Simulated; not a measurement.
System: Rh, space group P6_3/mmc (No. 194).

The given structure:
```yaml
crystal:
  lattice:
    - [2.73098, 0.00000, 0.00000]
    - [-1.36549, 2.36510, 0.00000]
    - [0.00000, 0.00000, 4.42849]
  atoms:
    - { symbol: Rh, position: [0.66667, 0.33333, 0.75000] }
    - { symbol: Rh, position: [0.33333, 0.66667, 0.25000] }
```

Calculation: one atom of a crystal moved over a plane, all else fixed, by plane-wave density functional theory with PAW datasets, free energies less that of the undisturbed cell. Level: PBEsol, no spin polarisation.

wave cutoff 420 eV; k mesh 18×18×12; occupations Gaussian; smearing width 0.15 eV; k shift (0, 0, 0) (mesh steps); start as given; moved atom 1; direction 1 (1, 0, 0) (Cartesian unit vector); direction 2 (0, 1, 0) (Cartesian unit vector).

Predict the map of the energy change over displacement d2 and displacement d1. The grid: displacement d2 −0.3, −0.15, 0, 0.15, 0.3 Å; displacement d1 −0.3, −0.15, 0, 0.15, 0.3 Å.

At the origin the energy is lower than all eight neighbouring grid points, so a minimum lies at or close to the given structure. The energy change is least, 0.0000 eV/cell, at displacement d2 of 0 Å and displacement d1 of 0 Å, and largest, 0.3081 eV/cell, at displacement d2 of 0.3 Å and displacement d1 of −0.3 Å (and at equivalent points).

Energy change (eV/cell); rows displacement d1 (Å), columns displacement d2 (Å):
```tsv
	-0.3	-0.15	0	0.15	0.3
-0.3	0.2577	0.1695	0.1528	0.2096	0.3081
-0.15	0.1904	0.0761	0.0412	0.0843	0.1833
0	0.1697	0.0434	0.0000	0.0391	0.1391
0.15	0.1904	0.0761	0.0412	0.0843	0.1833
0.3	0.2577	0.1695	0.1528	0.2096	0.3081
```

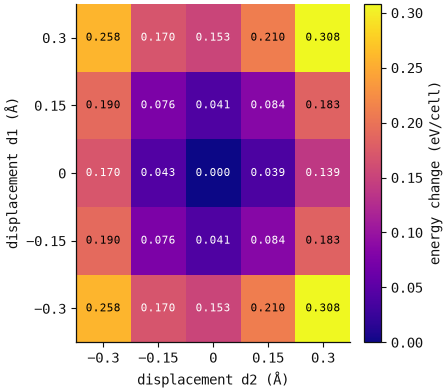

Keep in mind: reference crystal is not relaxed.

Time and hardware: 15 of the runs behind this (PBEsol single point; inputs of 2 atoms) took 8.7 to 26 s of wall time each (median 20 s), on one thread of AMD EPYC 7R43 (Zen 3) or Arm Neoverse V1. Launch command: `dft run input.yaml --threads 1 --pin off --max-ram 2560MiB --backend cpu --events-out ev --progress --plain --runs-dir out`. The hosts were shared, so the times are rough. The program was a development build.
